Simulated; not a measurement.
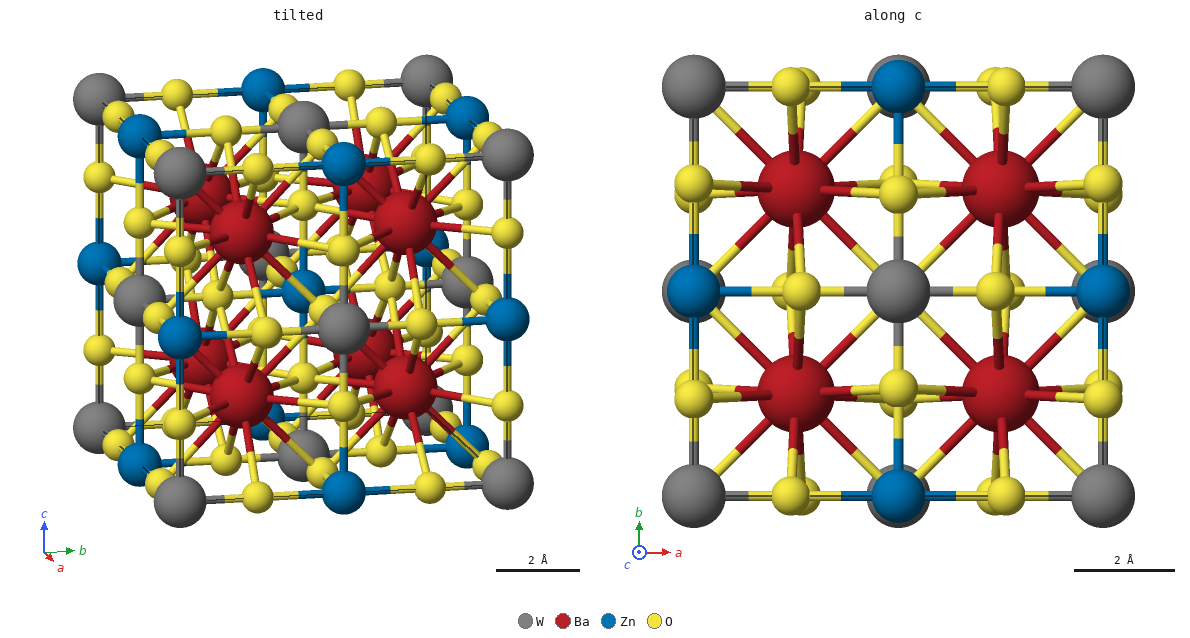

We look at a ball-and-stick model of the crystal slightly off an axis and along the c axis. Atoms at the boundary of the conventional unit cell (the box) are drawn once for each face, edge or corner they touch. Cell: a = 8.20 Å, b = 8.20 Å, c = 8.20 Å, α = 90.00°, β = 90.00°, γ = 90.00°.

The structure was taken from a structure as deposited in the Crystallography Open Database, scaled to 104.1 % of the listed volume. The final geometry of a relaxation with DFT, PAW plane waves, PBE is shown.

**Give a description of the structure.**

Its composition is Ba$_{2}$ZnWO$_{6}$. Its lattice is face-centred cubic, its space group Fm-3m (No. 225). Type of structure: double perovskite (elpasolite, K₂NaAlF₆ type). Counting shared atoms by their share gives 8 Ba, 4 Zn, 4 W, 24 O, or 40 atoms. W is linked to six O in an octahedral arrangement at about 1.9 Å. Around each Ba lie twelve O in a cuboctahedral arrangement at about 2.9 Å. Each Zn has six O in an octahedral arrangement at about 2.2 Å. About every O there are four Ba, one W and one Zn in a distorted octahedral arrangement (about 2.9 Å to Ba, 1.9 Å to W, 2.2 Å to Zn). The bonds build a three-dimensional framework.

Electronic-structure method: DFT, PAW plane waves, PBE. Parameters: a plane-wave cutoff of 420 eV, k-points about 0.22 Å⁻¹ apart, cold smearing of 0.023 eV, no spin polarisation.

**What is the band gap, if any?**

An insulator at this level, with a gap of 3.07 eV on the k-mesh.

**How charged are the atoms, by the Bader scheme?**

Ba +1.57 e; Zn +1.33 e; W +2.94 e; O -1.23 e.

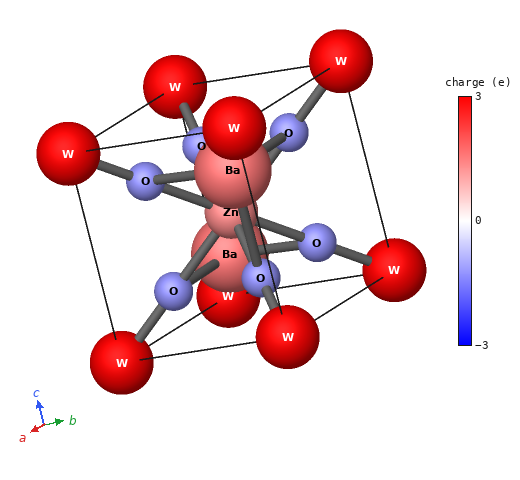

The atoms coloured by those charges. The run's cell of 10 atoms is drawn, so axes and origin can differ from the first picture.

**Is this an equilibrium geometry for the method given?**

Yes. All forces vanish to within 0.01 eV/Å. The pressure is 0.0 GPa, close to zero.

Run time: the run behind this (10 atoms in its input) took 49 s of wall time on 2 threads of Arm Neoverse V2, with a peak memory of 0.53 GiB. Launch command: `dft run input.yaml --threads 2 --pin off --max-ram 2560MiB --backend cpu --events-out ev --progress --plain --runs-dir out`. The host was shared, so the time is rough. The program was a development build.
